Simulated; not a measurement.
CF4

Input

```
crystal:
  lattice:
    - [4.391569799, -2.2465970046, -0.0139636029]
    - [4.391569799, 2.2465970046, -0.0139636029]
    - [-4.3374647192, 0.0, 7.5698819628]
  atoms:
    - { symbol: C, position: [0.4227147158, 0.5772852842, 0.75] }
    - { symbol: C, position: [0.5772852842, 0.4227147158, 0.25] }
    - { symbol: F, position: [0.22263554, 0.7209503762, 0.6132055443] }
    - { symbol: F, position: [0.2790496238, 0.77736446, 0.8867944557] }
    - { symbol: F, position: [0.77736446, 0.2790496238, 0.3867944557] }
    - { symbol: F, position: [0.7209503762, 0.22263554, 0.1132055443] }
    - { symbol: F, position: [0.4536024459, 0.2650847676, 0.7037056626] }
    - { symbol: F, position: [0.7349152324, 0.5463975541, 0.7962943374] }
    - { symbol: F, position: [0.5463975541, 0.7349152324, 0.2962943374] }
    - { symbol: F, position: [0.2650847676, 0.4536024459, 0.2037056626] }
basis:
  ecutwfc: 420
kpoints:
  mp_grid: { grid: [6, 6, 4] }
hamiltonian:
  xc: pbe
  dispersion: d3bj
scf:
  occupations: { method: gaussian, width: 0.02 }
output:
  forces: true
  stress: true
  eigenvalues: true
  write_density: true
  write_potential: true
  elf: true
  volumetric_format: npy
relax:
  adjacent_minimum: "off"
  f_tol: 0.02
  max_steps: 70
  cell: { stress_tol: 0.03 }
```

Launched as:

```sh
dft run input.yaml --threads 2 --pin off --max-ram 5120MiB --backend cpu --events-out ev --progress --plain --runs-dir out
```

Below, planes, directions and counts refer to the conventional cell (a = 8.78 Å, b = 4.49 Å, c = 8.72 Å, α = 90.00°, β = 119.99°, γ = 90.00°).

The fields are those of the relaxed geometry.

Space group C2/c.

The calculation used DFT PBE+D3(BJ), scalar-relativistic, plane waves, PAW.

Core electrons are frozen (PAW), and the valence fields are smoothed inside the atomic spheres.

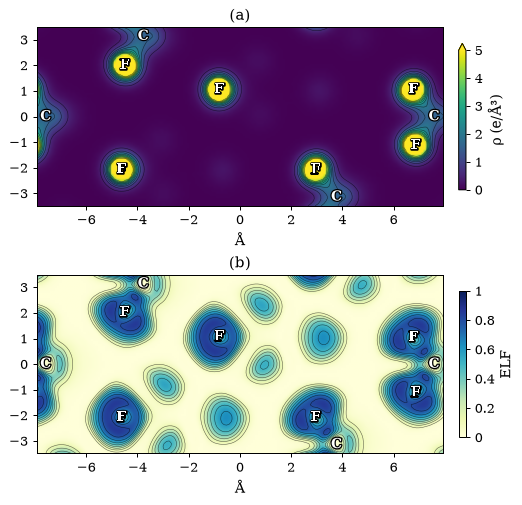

Figure 1. (a) valence electron density; (b) electron localisation function on the (111) plane of the conventional cell.

What does the map show?

Answer. The plane passes through C and F nuclei.
Atoms just off the plane (F, 0.9 Å away) can leave unmarked features too.
C–F (1.34 Å): the density is about 2.5 e/Å³ at the midpoint; the ELF peaks at about 0.85 between the atoms; a polar covalent bond.
The density dies away to nearly zero in the voids.
The ELF also peaks beside F, away from the bonds: lone-pair regions.

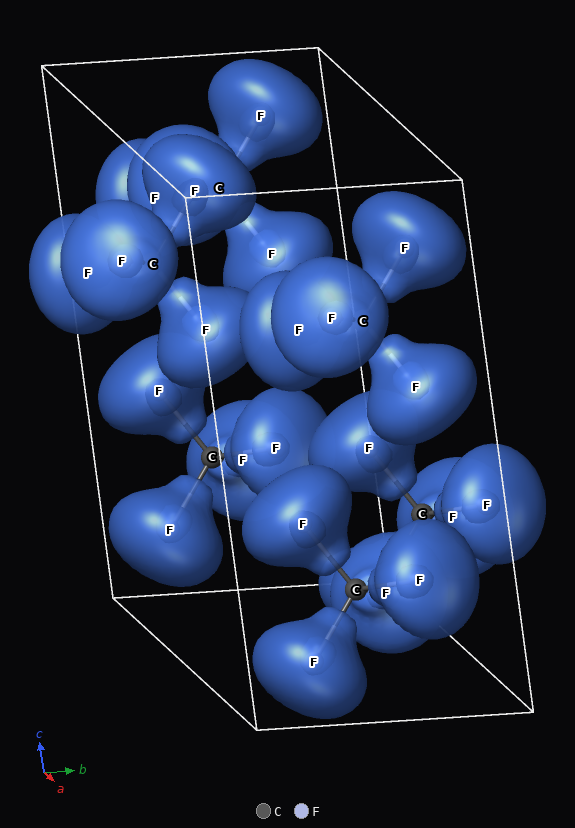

Figure 2. Isosurface of the ELF at 0.65 (blue), seen slightly off an axis. Only the valence region is drawn (cores and ρ < 0.01 e/Å³ removed). Sticks mark near contacts.

Where are the electrons localised?

Answer. At this value the surface marks out 16 regions on F in which the atom's valence shell and bonds are merged, counted in one cell of 20 atoms. Regions shared between cells count once.

Metal or insulator at this level of theory?

Answer. It is gapped, with a Kohn–Sham gap of 9.1 eV at the computed k-points, an upper bound to the gap of this method.

Run time: the PBE+D3(BJ) cell relaxation behind this (10 atoms in its input) needed 13 s of wall time on 2 threads of Arm Neoverse V2, with a peak memory of 0.54 GiB. The host was shared, and the program was a development build.
